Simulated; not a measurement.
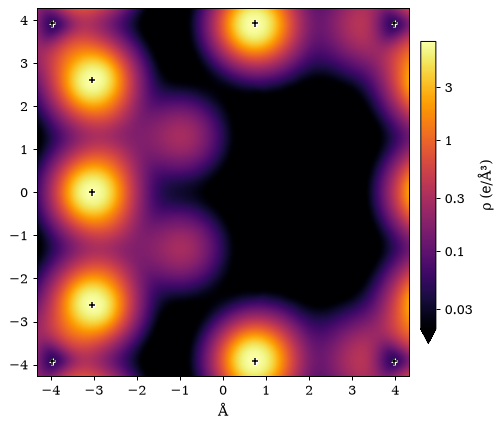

The valence pseudo-density on a plane through atoms (crosses mark nuclei in the plane).

All numbers below come from an electronic-structure code, Kohn-Sham DFT of a periodic cell, PBE, built-in PAW.

Candidates:
A. SiO2, a = 7.95 Å, b = 7.95 Å, c = 7.85 Å, α = 90.00°, β = 90.00°, γ = 120.00°. Space group R32; a cell that goes back to a database of computed crystals (as listed there, or changed since), not necessarily the ambient phase; not relaxed (largest force 0.4 eV/Å); computed pressure about 4 GPa in this cell.
B. W, a = 3.18 Å, b = 3.18 Å, c = 3.18 Å, α = 90.00°, β = 90.00°, γ = 90.00°. Space group Im-3m; computed pressure about 2 GPa in this cell.

Which candidate gave the map?

Answer. Candidate A: SiO2 on the (100) plane of the conventional cell, which holds Si and O. Si–O (1.61 Å): the density is about 1.3 e/Å³ at the midpoint.

Wall-clock times: PBE single point (9 atoms), 1.8 s on 4 threads of Arm Neoverse V2; PBE cell relaxation, 2.8 s on 2 threads of Arm Neoverse V1. Each time covers all that its run computed. The hosts were shared with other jobs. The program was a development build.
